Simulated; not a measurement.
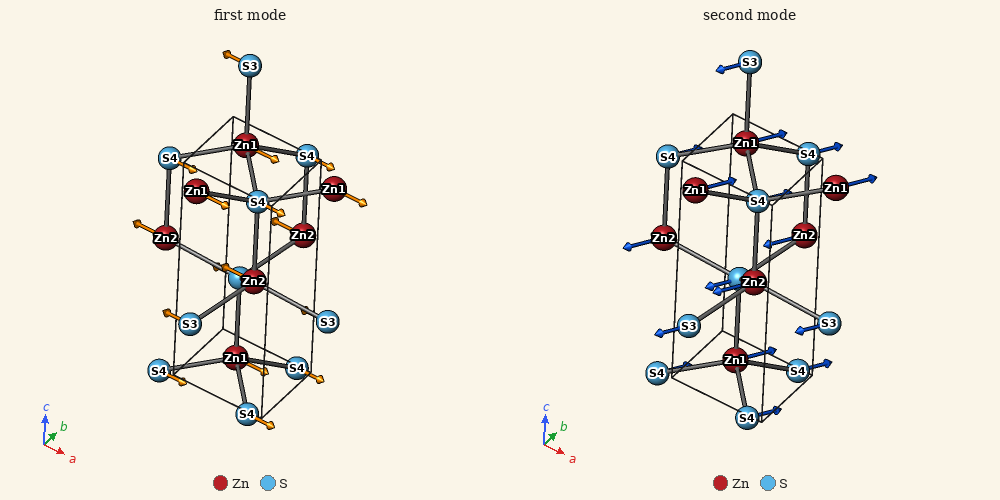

The system is ZnS (P6_3mc, No. 186; 4 atoms in the cell); the picture shows the reference structure; its two panels give the patterns of the first and the second mode as arrows. 
- The energy is mapped over two normal modes frozen in (zone-centre modes of the 4-atom cell of this scan).
- First axis: amplitude of mode 4 (70 cm⁻¹), largest displacement. Second axis: amplitude of mode 5 (70 cm⁻¹), largest displacement.
- Nothing is relaxed (the cell and all other modes fixed).
- The grid has 7 × 7 points; 28 points were computed and 21 follow by symmetry.
- Points are written as (first, second).
- Energies are in meV per cell, from the lowest grid point.
- All numbers below come from DFT PBE, scalar-relativistic, plane waves, PAW. Settings: cutoff 520 eV, k-mesh 9×9×4 in the order of the run's cell vectors, gaussian smearing 0.05 eV, no spin polarisation.

Its coordinates:

```
CELL_PARAMETERS angstrom
3.84556 0.00000 0.00000
-1.92278 3.33035 0.00000
0.00000 0.00000 6.30372
ATOMIC_POSITIONS crystal
Zn 0.33333 0.66667 0.00520
Zn 0.66667 0.33333 0.50520
S 0.33333 0.66667 0.37980
S 0.66667 0.33333 0.87980
```

Range: amplitude of mode 4 (70 cm⁻¹), largest displacement from −0.196 to 0.196 Å; amplitude of mode 5 (70 cm⁻¹), largest displacement from −0.196 to 0.196 Å.

What landscape does the calculation give?

Answer. The lowest grid point is at (0.000 Å, 0.000 Å). It is the only kind of minimum in the scanned range. The highest grid point, (−0.196 Å, −0.196 Å), lies 131 meV above the lowest. The gap on the k-mesh is 2.1 eV at the lowest point and runs from 1.9 to 2.1 eV over the map.

```tsv
second ↓, first →	−0.196	−0.131	−0.065	0.000	0.065	0.131	0.196
0.196	125	91	70	64	70	91	125
0.131	88	54	34	28	34	54	88
0.065	68	33	13	7	13	33	68
0.000	62	27	7	0	7	27	62
−0.065	71	35	14	7	14	35	71
−0.131	94	56	34	27	34	56	94
−0.196	131	92	68	61	68	92	131
```

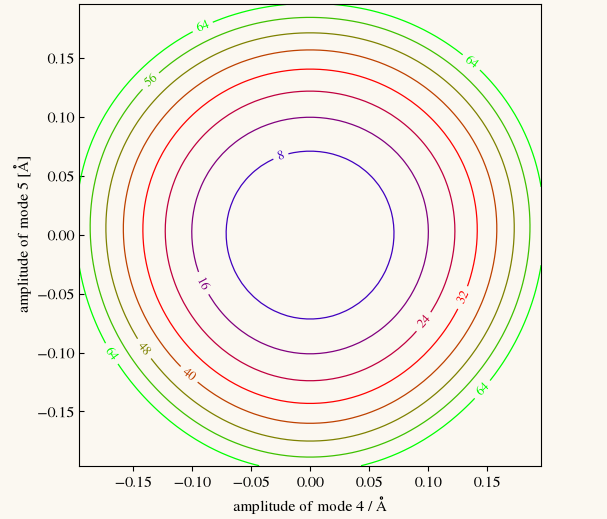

Drawn: contour lines labelled in meV (none above 64). Between grid points the surface is interpolated.

Time for the 28 points that were run: 13 min on 1 thread of Arm Neoverse V1, on a shared host.
